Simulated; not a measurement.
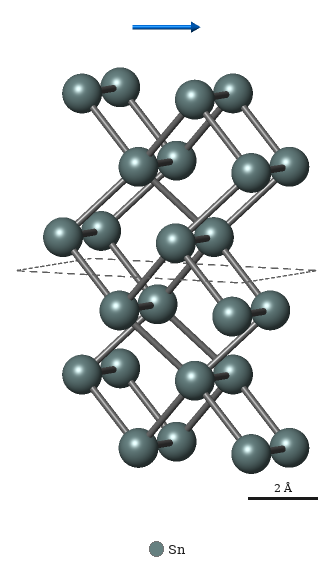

Energy scan for crystalline Sn (I4_1/amd), in which the crystal above a cut along the (−1 1 0) plane of the conventional cell (between a plane of Sn below and one of Sn above, 2.06 Å apart) is slid rigidly by fractions of an in-plane lattice vector 4.41 Å long (a generalised stacking fault). One cut stands in each cell, which starts 16.5 Å high; nothing is relaxed, and the dashed outline marks the cut, the arrow on top the direction of slip. The picture shows the perfect crystal around the cut (dashed). A ball-and-stick model of the layers on both sides of the cut, seen from the side, nearly along the cut plane.

Computed with an electronic-structure code, DFT PBEsol, scalar-relativistic, plane waves, PAW. Settings: plane-wave cutoff 420 eV; k-point mesh 20 × 14 × 4; occupations gaussian; smearing width 0.15 eV; no spin polarisation. Energies (free energies at the smearing named) are counted from the relaxed crystal.

The input:
```yaml
crystal:
  lattice:
    - [0.0, 0.0, -3.1739713003]
    - [-2.9099000277, -2.9099000277, -1.5869856501]
    - [-11.6396001107, 11.6396001107, 0.0]
  atoms:
    - { symbol: Sn, position: [0.5, 0.5, 0.375] }
    - { symbol: Sn, position: [0.0, 0.5, 0.125] }
    - { symbol: Sn, position: [0.5, 0.5, 0.875] }
    - { symbol: Sn, position: [0.0, 0.5, 0.625] }
    - { symbol: Sn, position: [0.5, 1.0, 0.25] }
    - { symbol: Sn, position: [0.0, 1.0, 0.0] }
    - { symbol: Sn, position: [0.5, 1.0, 0.75] }
    - { symbol: Sn, position: [0.0, 1.0, 0.5] }
basis:
  ecutwfc: 420
kpoints:
  mp_grid: { grid: [20, 14, 4] }
hamiltonian:
  xc: pbesol
scf:
  occupations: { method: gaussian, width: 0.15 }
output:
  forces: true
  stress: true
  eigenvalues: true
```

Launched with:
```bash
dft run input.yaml --threads 2 --pin off --max-ram 5120MiB --backend cpu --events-out ev --progress --plain --runs-dir out
```

> Give the energy at each point (the slip: 0.000, 0.083, 0.167, 0.333, 0.500, 0.667, 0.833, 1.000).

```csv
slip (fraction of the lattice vector),γ (mJ/m²)
0.000,0
0.083,123
0.167,446
0.333,1208
0.500,1506
0.667,1208
0.833,446
1.000,0
```

Points that are alike by symmetry were computed once.

The curve starts and ends at zero, since a full lattice vector restores the crystal. Its highest computed point is 1506 mJ/m² at slip 0.50. The points are too sparse to place its extrema closely. Relaxation across the fault would lower the values.

As a plot (hollow markers are points alike by symmetry):

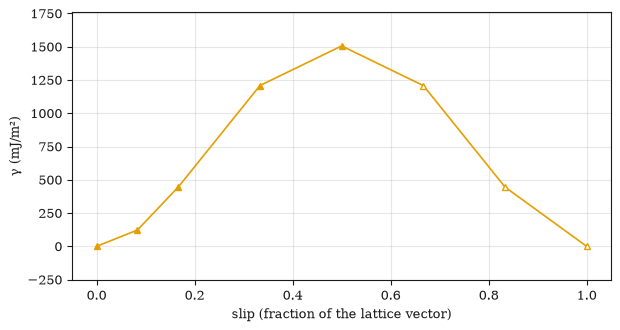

Timing: 5 of the runs behind this (PBEsol single point; inputs of 8 atoms) needed 4.2 to 8.2 min of wall time each (median 5.9 min), on 2 threads of Arm Neoverse N1. The hosts were shared, and the program was a development build.
